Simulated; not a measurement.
# Run report: P, geometry relaxation (part 3 of 3)

P (slab, 18 atoms in the cell); DFT r2SCAN, scalar-relativistic, plane waves, PAW, no spin polarisation; cutoff 500 eV, 11×5×1 k-mesh, Gaussian smearing of 0.05 eV. The structure derives from an entry of the Crystallography Open Database. It belongs to a series of runs on one base structure; here: (0 2 1) slab, atoms relaxed.

Geometry of the input (Å; fractional positions):
```
3.2996  0.0000  0.0000
-1.6498  7.1491  0.0000
0.0000  0.0000  29.7624
P  0.6761  0.3523  0.2520
P  0.5269  0.0537  0.2762
P  0.2417  0.4835  0.2901
P  0.1643  0.3285  0.3560
P  0.8791  0.7583  0.3700
P  0.7299  0.4597  0.3941
P  0.4447  0.8895  0.4081
P  0.3673  0.7345  0.4740
P  0.0821  0.1643  0.4879
P  0.9329  0.8657  0.5121
P  0.6477  0.2955  0.5260
P  0.5703  0.1405  0.5919
P  0.2851  0.5703  0.6059
P  0.1359  0.2717  0.6300
P  0.8507  0.7015  0.6440
P  0.7733  0.5465  0.7099
P  0.4881  0.9763  0.7238
P  0.3389  0.6777  0.7480
```

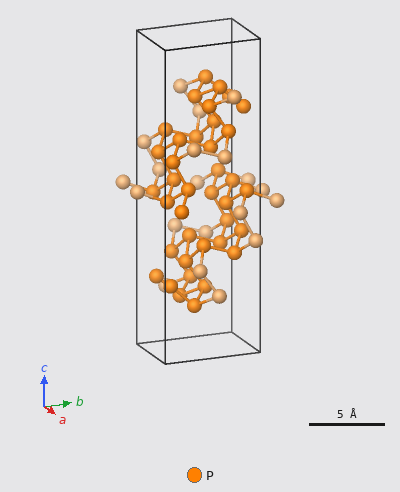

The geometry at step 9 of the log (ball-and-stick view of the 2 × 1 repeat of the cell, with the vacuum cut short, seen slightly off an axis; neighbours outside the cell are drawn fainter).

Trajectory as extended XYZ, continued
```
18
Lattice="3.2996 0.0000 0.0000 -1.6498 7.1491 0.0000 0.0000 0.0000 29.7624" Properties=species:S:1:pos:R:3:forces:R:3 step=2 energy=-13660.95883
P     1.6499    2.4496    7.6775    0.0000  -0.8565   0.1696
P     1.6499    0.3669    8.3474   -0.0002   0.7933  -0.0977
P     0.0001    3.5079    8.7136    0.0000  -0.0634  -0.0934
P     0.0000    2.3010   10.6116   -0.0001   0.1918  -0.1938
P     1.6498    5.4127   10.9902   -0.0007   0.0605  -0.0582
P     1.6498    3.2716   11.7171    0.0006  -0.1297   0.3105
P     0.0000    6.3485   12.1278    0.0006   0.0072   0.0200
P     0.0000    5.2546   14.1003   -0.0003  -0.0297   0.0208
P     0.0000    1.1764   14.5248   -0.0002   0.0107   0.0322
P     1.6498    6.1872   15.2376    0.0002  -0.0106  -0.0322
P     1.6498    2.1090   15.6622    0.0003   0.0297  -0.0208
P     1.6498    1.0151   17.6346   -0.0006  -0.0072  -0.0200
P     0.0000    4.0919   18.0453   -0.0006   0.1297  -0.3105
P     0.0000    1.9508   18.7722    0.0007  -0.0605   0.0582
P     1.6498    5.0626   19.1509    0.0001  -0.1918   0.1938
P     1.6497    3.8557   21.0489    0.0000   0.0634   0.0934
P    -0.0001    6.9967   21.4150    0.0002  -0.7933   0.0977
P    -0.0001    4.9140   22.0849    0.0000   0.8565  -0.1697
18
Lattice="3.2996 0.0000 0.0000 -1.6498 7.1491 0.0000 0.0000 0.0000 29.7624" Properties=species:S:1:pos:R:3:forces:R:3 step=3 energy=-13661.04000
P     1.6500    2.3532    7.7691    0.0003   0.6066  -0.4046
P     1.6499    0.4294    8.4620    0.0001  -0.7611   0.4520
P     0.0002    3.4920    8.7358   -0.0003   0.1990  -0.0640
P     0.0003    2.3024   10.6385    0.0002   0.1400   0.0253
P     1.6498    5.4040   11.0143    0.0012  -0.1071  -0.0020
P     1.6501    3.2581   11.7827   -0.0010  -0.1109  -0.0413
P     0.0001    6.3402   12.1493   -0.0006   0.0372   0.0216
P     0.0000    5.2445   14.1141    0.0004  -0.0019  -0.0152
P     0.0000    1.1796   14.5220    0.0003  -0.0792  -0.0559
P     1.6498    6.1840   15.2404   -0.0003   0.0792   0.0559
P     1.6498    2.1191   15.6483   -0.0004   0.0019   0.0152
P     1.6497    1.0234   17.6131    0.0006  -0.0372  -0.0215
P    -0.0003    4.1054   17.9797    0.0010   0.1109   0.0413
P     0.0000    1.9595   18.7482   -0.0012   0.1071   0.0020
P     1.6495    5.0612   19.1240   -0.0002  -0.1400  -0.0253
P     1.6496    3.8716   21.0267    0.0003  -0.1991   0.0640
P    -0.0001    6.9342   21.3005   -0.0001   0.7611  -0.4520
P    -0.0002    5.0104   21.9933   -0.0003  -0.6065   0.4046
18
Lattice="3.2996 0.0000 0.0000 -1.6498 7.1491 0.0000 0.0000 0.0000 29.7624" Properties=species:S:1:pos:R:3:forces:R:3 step=4 energy=-13661.19021
P     1.6499    2.3862    7.7480   -0.0001   0.2333  -0.2904
P     1.6498    0.4845    8.6074    0.0001  -0.1328   0.3882
P     0.0001    3.5462    8.7018   -0.0001  -0.0004  -0.0668
P     0.0001    2.3192   10.5868    0.0000   0.0543  -0.2278
P     1.6498    5.3853   11.0150    0.0006  -0.0467   0.0335
P     1.6499    3.2349   11.7515   -0.0002  -0.0764   0.1738
P     0.0000    6.3321   12.1486   -0.0006   0.0018   0.0009
P     0.0000    5.2494   14.1204    0.0002  -0.0451   0.0259
P     0.0000    1.1735   14.5121    0.0000  -0.0487   0.0255
P     1.6498    6.1901   15.2503    0.0000   0.0487  -0.0255
P     1.6498    2.1142   15.6421   -0.0002   0.0451  -0.0259
P     1.6498    1.0315   17.6138    0.0006  -0.0018  -0.0009
P    -0.0001    4.1287   18.0110    0.0002   0.0764  -0.1738
P     0.0000    1.9783   18.7474   -0.0006   0.0468  -0.0335
P     1.6497    5.0444   19.1757    0.0000  -0.0543   0.2278
P     1.6497    3.8173   21.0607    0.0002   0.0004   0.0668
P     0.0000    6.8791   21.1551   -0.0001   0.1327  -0.3882
P    -0.0001    4.9774   22.0144    0.0001  -0.2332   0.2904
18
Lattice="3.2996 0.0000 0.0000 -1.6498 7.1491 0.0000 0.0000 0.0000 29.7624" Properties=species:S:1:pos:R:3:forces:R:3 step=5 energy=-13661.31929
P     1.6498    2.4361    7.7567   -0.0001   0.1898  -0.4293
P     1.6498    0.5790    8.7296    0.0001  -0.0456   0.4813
P     0.0000    3.6069    8.6903   -0.0001   0.0003   0.0168
P    -0.0001    2.3410   10.5520    0.0000   0.0370  -0.3077
P     1.6498    5.3761   11.0219    0.0004  -0.0761   0.0449
P     1.6497    3.2257   11.7498   -0.0001  -0.1024   0.1840
P     0.0000    6.3230   12.1553   -0.0002   0.0196   0.0177
P     0.0000    5.2410   14.1279    0.0001  -0.0022   0.0063
P     0.0000    1.1733   14.5115    0.0001  -0.0444  -0.0177
P     1.6498    6.1903   15.2510   -0.0001   0.0444   0.0177
P     1.6498    2.1226   15.6345   -0.0001   0.0022  -0.0063
P     1.6498    1.0406   17.6071    0.0002  -0.0196  -0.0177
P     0.0001    4.1379   18.0126    0.0001   0.1024  -0.1840
P     0.0000    1.9875   18.7405   -0.0004   0.0761  -0.0449
P     1.6499    5.0226   19.2104    0.0000  -0.0370   0.3077
P     1.6498    3.7567   21.0721    0.0001  -0.0004  -0.0168
P     0.0000    6.7846   21.0328   -0.0001   0.0457  -0.4814
P     0.0000    4.9275   22.0057    0.0001  -0.1898   0.4293
18
Lattice="3.2996 0.0000 0.0000 -1.6498 7.1491 0.0000 0.0000 0.0000 29.7624" Properties=species:S:1:pos:R:3:forces:R:3 step=6 energy=-13661.50971
P     1.6497    2.4986    7.7454    0.0000   0.1639  -0.5430
P     1.6497    0.7037    8.8510    0.0000  -0.0655   0.5690
P    -0.0001    3.6749    8.6707   -0.0001   0.0271   0.0952
P    -0.0001    2.3620   10.5019    0.0001   0.0416  -0.4212
P     1.6498    5.3643   11.0303   -0.0002  -0.0803   0.0722
P     1.6497    3.2101   11.7373    0.0001  -0.0852   0.2295
P     0.0000    6.3163   12.1628    0.0001   0.0239   0.0176
P     0.0000    5.2417   14.1386    0.0000  -0.0238  -0.0097
P     0.0000    1.1699   14.5033    0.0000  -0.0534  -0.0047
P     1.6498    6.1937   15.2591    0.0000   0.0534   0.0047
P     1.6498    2.1219   15.6239    0.0000   0.0238   0.0097
P     1.6498    1.0472   17.5996   -0.0001  -0.0239  -0.0176
P     0.0001    4.1535   18.0251   -0.0001   0.0852  -0.2295
P     0.0000    1.9993   18.7322    0.0002   0.0803  -0.0722
P     1.6499    5.0016   19.2605    0.0000  -0.0416   0.4212
P     1.6499    3.6887   21.0917    0.0001  -0.0271  -0.0952
P     0.0001    6.6599   20.9114    0.0000   0.0655  -0.5690
P     0.0001    4.8650   22.0171    0.0000  -0.1639   0.5430
18
Lattice="3.2996 0.0000 0.0000 -1.6498 7.1491 0.0000 0.0000 0.0000 29.7624" Properties=species:S:1:pos:R:3:forces:R:3 step=7 energy=-13661.68199
P     1.6497    2.5442    7.7199    0.0000   0.0998  -0.4849
P     1.6498    0.8071    8.9485    0.0001  -0.1139   0.4759
P    -0.0001    3.7323    8.6432   -0.0001   0.0531   0.1054
P    -0.0001    2.3882   10.4489    0.0000   0.0530  -0.3858
P     1.6498    5.3550   11.0435   -0.0001  -0.0826   0.0850
P     1.6497    3.1977   11.7271    0.0001  -0.0306   0.2052
P     0.0000    6.3127   12.1732    0.0001   0.0417   0.0171
P     0.0000    5.2394   14.1474    0.0000  -0.0123  -0.0252
P     0.0000    1.1674   14.4979    0.0000  -0.0438  -0.0218
P     1.6498    6.1962   15.2645    0.0000   0.0438   0.0218
P     1.6498    2.1242   15.6150    0.0000   0.0123   0.0252
P     1.6498    1.0508   17.5893   -0.0001  -0.0417  -0.0171
P     0.0001    4.1659   18.0354   -0.0001   0.0306  -0.2051
P     0.0000    2.0086   18.7190    0.0001   0.0826  -0.0850
P     1.6499    4.9754   19.3136    0.0000  -0.0530   0.3858
P     1.6499    3.6313   21.1192    0.0000  -0.0531  -0.1054
P     0.0000    6.5564   20.8140   -0.0001   0.1139  -0.4759
P     0.0001    4.8194   22.0426    0.0000  -0.0999   0.4849
18
Lattice="3.2996 0.0000 0.0000 -1.6498 7.1491 0.0000 0.0000 0.0000 29.7624" Properties=species:S:1:pos:R:3:forces:R:3 step=8 energy=-13661.80270
P     1.6498    2.5414    7.6506    0.0000  -0.1048   0.2235
P     1.6499    0.9006    9.1225    0.0001  -0.0237  -0.2200
P     0.0000    3.7774    8.5809    0.0000  -0.0196  -0.1606
P     0.0000    2.4137   10.3469    0.0000   0.1233   0.0831
P     1.6498    5.3306   11.0914    0.0002  -0.0821   0.0002
P     1.6498    3.1640   11.7220   -0.0001   0.1223   0.0296
P     0.0000    6.3182   12.2000   -0.0001   0.0002   0.0041
P     0.0000    5.2410   14.1633    0.0001   0.0095   0.0053
P     0.0000    1.1600   14.4832    0.0001  -0.0146  -0.0384
P     1.6498    6.2036   15.2793   -0.0001   0.0146   0.0384
P     1.6498    2.1226   15.5991   -0.0001  -0.0095  -0.0052
P     1.6498    1.0454   17.5624    0.0001  -0.0001  -0.0041
P     0.0000    4.1996   18.0404    0.0001  -0.1223  -0.0298
P     0.0000    2.0330   18.6710   -0.0002   0.0821  -0.0002
P     1.6498    4.9499   19.4156    0.0000  -0.1236  -0.0830
P     1.6498    3.5861   21.1816    0.0000   0.0198   0.1605
P    -0.0001    6.4630   20.6400   -0.0001   0.0236   0.2201
P     0.0000    4.8222   22.1118    0.0000   0.1048  -0.2232
18
Lattice="3.2996 0.0000 0.0000 -1.6498 7.1491 0.0000 0.0000 0.0000 29.7624" Properties=species:S:1:pos:R:3:forces:R:3 step=9 energy=-13661.82190
P     1.6498    2.5365    7.6456    0.0000  -0.0215  -0.0233
P     1.6499    0.8857    9.0723    0.0000   0.0348   0.0203
P     0.0000    3.7837    8.5468    0.0000  -0.0373  -0.0320
P     0.0000    2.4390   10.3360   -0.0001   0.0851   0.1063
P     1.6499    5.3467   11.0817    0.0000   0.0034   0.0167
P     1.6498    3.1920   11.7104    0.0000  -0.0672  -0.0837
P     0.0000    6.3267   12.1987    0.0000   0.0148   0.0055
P     0.0000    5.2506   14.1666    0.0000  -0.0543  -0.0151
P     0.0000    1.1558   14.4755    0.0000  -0.0115   0.0363
P     1.6498    6.2078   15.2870    0.0000   0.0115  -0.0363
P     1.6498    2.1130   15.5958    0.0000   0.0543   0.0151
P     1.6498    1.0369   17.5637    0.0000  -0.0148  -0.0055
P     0.0000    4.1716   18.0520    0.0000   0.0672   0.0839
P     0.0000    2.0169   18.6808    0.0000  -0.0035  -0.0167
P     1.6498    4.9246   19.4265    0.0001  -0.0850  -0.1063
P     1.6498    3.5799   21.2157    0.0000   0.0371   0.0320
P    -0.0001    6.4779   20.6902    0.0000  -0.0347  -0.0203
P     0.0000    4.8271   22.1169    0.0000   0.0215   0.0231
18
Lattice="3.2996 0.0000 0.0000 -1.6498 7.1491 0.0000 0.0000 0.0000 29.7624" Properties=species:S:1:pos:R:3:forces:R:3 step=10 energy=-13661.82529
P     1.6498    2.5284    7.6331    0.0000  -0.0262  -0.0158
P     1.6499    0.8853    9.0639    0.0000  -0.0014   0.0342
P     0.0000    3.7764    8.5290    0.0000   0.0069  -0.0068
P    -0.0001    2.4473   10.3335    0.0000   0.0169  -0.0079
P     1.6498    5.3462   11.0774   -0.0001   0.0446  -0.0151
P     1.6498    3.1913   11.6975    0.0001  -0.0280  -0.0023
P     0.0000    6.3256   12.1946    0.0001  -0.0185   0.0074
P     0.0000    5.2393   14.1574    0.0000   0.0549  -0.0070
P     0.0000    1.1605   14.4866    0.0000   0.0247  -0.0256
P     1.6498    6.2031   15.2758    0.0000  -0.0247   0.0256
P     1.6498    2.1243   15.6051    0.0000  -0.0549   0.0070
P     1.6498    1.0379   17.5678   -0.0001   0.0185  -0.0074
P     0.0000    4.1723   18.0650   -0.0001   0.0280   0.0022
P     0.0000    2.0173   18.6851    0.0001  -0.0445   0.0151
P     1.6499    4.9163   19.4290    0.0000  -0.0171   0.0078
P     1.6498    3.5872   21.2334    0.0000  -0.0066   0.0067
P    -0.0001    6.4783   20.6985    0.0000   0.0012  -0.0341
P     0.0000    4.8352   22.1293    0.0000   0.0262   0.0160
18
Lattice="3.2996 0.0000 0.0000 -1.6498 7.1491 0.0000 0.0000 0.0000 29.7624" Properties=species:S:1:pos:R:3:forces:R:3 step=11 energy=-13661.82469 accepted=F
P     1.6498    2.5082    7.6545    0.0000  -0.0067  -0.0916
P     1.6499    0.8917    9.1117    0.0000  -0.0445   0.0239
P     0.0000    3.7742    8.5228    0.0000   0.0257   0.0374
P     0.0000    2.4650   10.3405    0.0000   0.0178   0.0763
P     1.6498    5.3621   11.1032   -0.0001   0.0428  -0.0163
P     1.6498    3.2066   11.7109    0.0001  -0.0339  -0.0361
P     0.0000    6.3353   12.2263    0.0001  -0.0228  -0.0088
P     0.0000    5.2413   14.1843    0.0000   0.0146  -0.0376
P     0.0000    1.1542   14.4648    0.0000  -0.0240   0.0203
P     1.6498    6.2094   15.2977    0.0000   0.0240  -0.0203
P     1.6498    2.1223   15.5782    0.0000  -0.0146   0.0375
P     1.6498    1.0283   17.5362   -0.0001   0.0229   0.0088
P     0.0000    4.1570   18.0516   -0.0001   0.0339   0.0360
P     0.0000    2.0015   18.6593    0.0001  -0.0428   0.0163
P     1.6498    4.8986   19.4219    0.0000  -0.0179  -0.0763
P     1.6498    3.5894   21.2396    0.0000  -0.0255  -0.0373
P    -0.0001    6.4719   20.6508    0.0000   0.0443  -0.0238
P     0.0000    4.8554   22.1079    0.0000   0.0067   0.0916
18
Lattice="3.2996 0.0000 0.0000 -1.6498 7.1491 0.0000 0.0000 0.0000 29.7624" Properties=species:S:1:pos:R:3:forces:R:3 step=12 energy=-13661.82800
P     1.6498    2.5059    7.6277    0.0000  -0.0170   0.0087
P     1.6499    0.8833    9.0842    0.0000  -0.0036  -0.0032
P     0.0000    3.7674    8.5088    0.0000   0.0012  -0.0023
P    -0.0001    2.4590   10.3285    0.0000  -0.0111  -0.0276
P     1.6498    5.3603   11.0735    0.0000   0.0082   0.0082
P     1.6498    3.2014   11.6876    0.0000   0.0166   0.0196
P     0.0000    6.3334   12.1957    0.0000   0.0126   0.0055
P     0.0000    5.2480   14.1578    0.0000  -0.0108   0.0026
P     0.0000    1.1581   14.4809    0.0000   0.0123   0.0330
P     1.6498    6.2055   15.2816    0.0000  -0.0123  -0.0330
P     1.6498    2.1156   15.6046    0.0000   0.0108  -0.0026
P     1.6498    1.0302   17.5668    0.0000  -0.0126  -0.0055
P     0.0000    4.1622   18.0748    0.0000  -0.0167  -0.0196
P     0.0000    2.0033   18.6889    0.0000  -0.0083  -0.0082
P     1.6499    4.9045   19.4339    0.0000   0.0112   0.0277
P     1.6498    3.5962   21.2536    0.0000  -0.0014   0.0024
P    -0.0001    6.4802   20.6783    0.0000   0.0037   0.0032
P     0.0000    4.8577   22.1348    0.0000   0.0170  -0.0089
18
Lattice="3.2996 0.0000 0.0000 -1.6498 7.1491 0.0000 0.0000 0.0000 29.7624" Properties=species:S:1:pos:R:3:forces:R:3 step=13 energy=-13661.82850
P     1.6498    2.4851    7.6271    0.0000   0.0011  -0.0030
P     1.6500    0.8731    9.0956    0.0000   0.0219  -0.0075
P     0.0000    3.7570    8.4962    0.0000  -0.0221   0.0016
P     0.0000    2.4603   10.3232    0.0000   0.0123   0.0120
P     1.6498    5.3707   11.0751    0.0000  -0.0092  -0.0209
P     1.6498    3.2087   11.6820    0.0000   0.0030   0.0045
P     0.0000    6.3418   12.1985    0.0000  -0.0110   0.0030
P     0.0000    5.2469   14.1545    0.0000   0.0086  -0.0040
P     0.0000    1.1599   14.4849    0.0000   0.0102  -0.0056
P     1.6498    6.2037   15.2775    0.0000  -0.0102   0.0056
P     1.6498    2.1166   15.6079    0.0000  -0.0086   0.0040
P     1.6498    1.0217   17.5639    0.0000   0.0110  -0.0030
P     0.0000    4.1549   18.0805    0.0000  -0.0030  -0.0045
P     0.0000    1.9929   18.6874    0.0000   0.0092   0.0209
P     1.6498    4.9033   19.4393    0.0000  -0.0123  -0.0121
P     1.6498    3.6065   21.2662    0.0000   0.0222  -0.0017
P    -0.0002    6.4905   20.6668    0.0000  -0.0220   0.0075
P     0.0000    4.8785   22.1354    0.0000  -0.0010   0.0031
18
Lattice="3.2996 0.0000 0.0000 -1.6498 7.1491 0.0000 0.0000 0.0000 29.7624" Properties=species:S:1:pos:R:3:forces:R:3 step=14 energy=-13661.82864
P     1.6498    2.4823    7.6319    0.0000   0.0035  -0.0053
P     1.6499    0.8724    9.1010    0.0000   0.0011   0.0004
P     0.0000    3.7520    8.5026    0.0000  -0.0002  -0.0115
P     0.0000    2.4577   10.3306    0.0000   0.0011   0.0053
P     1.6498    5.3654   11.0642    0.0000   0.0245   0.0070
P     1.6498    3.2111   11.6866    0.0000  -0.0192   0.0095
P     0.0000    6.3420   12.1863    0.0000  -0.0113   0.0051
P     0.0000    5.2504   14.1458    0.0000  -0.0118  -0.0113
P     0.0000    1.1624   14.4902    0.0000  -0.0109   0.0049
P     1.6498    6.2012   15.2723    0.0000   0.0110  -0.0049
P     1.6498    2.1132   15.6166    0.0000   0.0118   0.0113
P     1.6498    1.0216   17.5761    0.0000   0.0112  -0.0051
P     0.0000    4.1525   18.0758    0.0000   0.0191  -0.0093
P     0.0000    1.9982   18.6983    0.0000  -0.0245  -0.0070
P     1.6499    4.9059   19.4318    0.0000  -0.0009  -0.0053
P     1.6498    3.6116   21.2598    0.0000   0.0000   0.0116
P    -0.0001    6.4911   20.6615    0.0000  -0.0009  -0.0004
P     0.0000    4.8813   22.1306    0.0000  -0.0035   0.0051
18
Lattice="3.2996 0.0000 0.0000 -1.6498 7.1491 0.0000 0.0000 0.0000 29.7624" Properties=species:S:1:pos:R:3:forces:R:3 step=15 energy=-13661.82885
P     1.6498    2.4852    7.6275    0.0000  -0.0013  -0.0010
P     1.6500    0.8755    9.0971    0.0000  -0.0010  -0.0032
P     0.0000    3.7548    8.4981    0.0000   0.0020  -0.0020
P     0.0000    2.4603   10.3268    0.0000   0.0004   0.0022
P     1.6498    5.3686   11.0677    0.0000   0.0004  -0.0011
P     1.6498    3.2102   11.6844    0.0000   0.0027   0.0017
P     0.0001    6.3416   12.1912    0.0000  -0.0006  -0.0035
P     0.0000    5.2483   14.1476    0.0000   0.0005   0.0038
P     0.0000    1.1619   14.4893    0.0000   0.0019  -0.0013
P     1.6498    6.2017   15.2732    0.0000  -0.0019   0.0012
P     1.6498    2.1153   15.6149    0.0000  -0.0006  -0.0037
P     1.6498    1.0219   17.5712    0.0000   0.0007   0.0035
P     0.0000    4.1533   18.0781    0.0000  -0.0027  -0.0018
P     0.0000    1.9949   18.6947    0.0000  -0.0003   0.0013
P     1.6498    4.9033   19.4356    0.0000  -0.0006  -0.0022
P     1.6498    3.6088   21.2643    0.0000  -0.0019   0.0019
P    -0.0002    6.4882   20.6653    0.0000   0.0008   0.0032
P     0.0000    4.8783   22.1349    0.0000   0.0014   0.0011
```

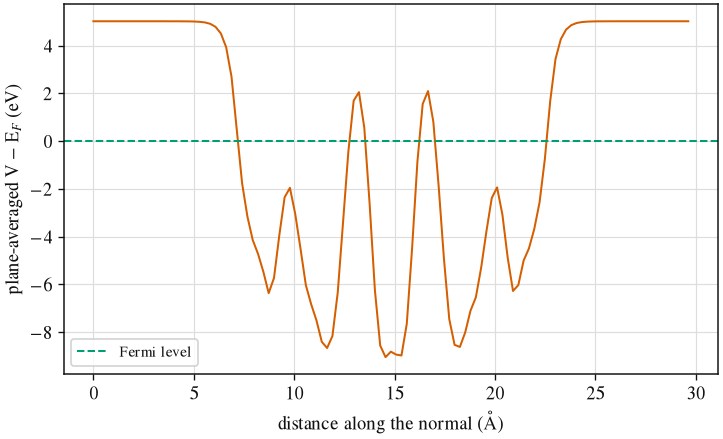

Plane average of the electrostatic potential energy of an electron across the cell, from the Fermi level. The vacuum level lies 5.01 eV above the Fermi level.

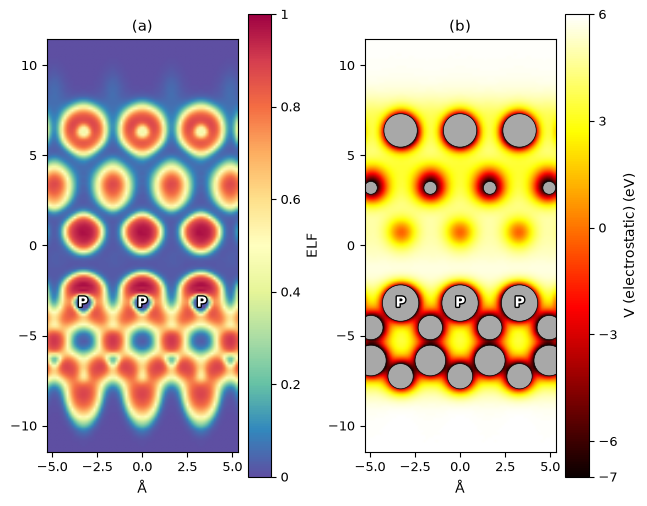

(a) ELF; (b) electrostatic potential energy of an electron on the (010) plane of the calculation cell, a cut from vacuum to vacuum. Grey discs, where drawn, cover atomic cores. The plotted fields are those of the smooth pseudo-waves, so they aren't physical inside the PAW spheres.

The r2SCAN relaxation behind this (18 atoms in its input) took 69 min on 2 threads of Intel Xeon at 2.5 GHz (Skylake/Cascade Lake), with a peak memory of 3.2 GiB. The command was `dft run input.yaml --threads 2 --pin off --max-ram 5120MiB --backend cpu --events-out ev --progress --plain --runs-dir out`. The host was shared, so the time is rough. The program was a development build.
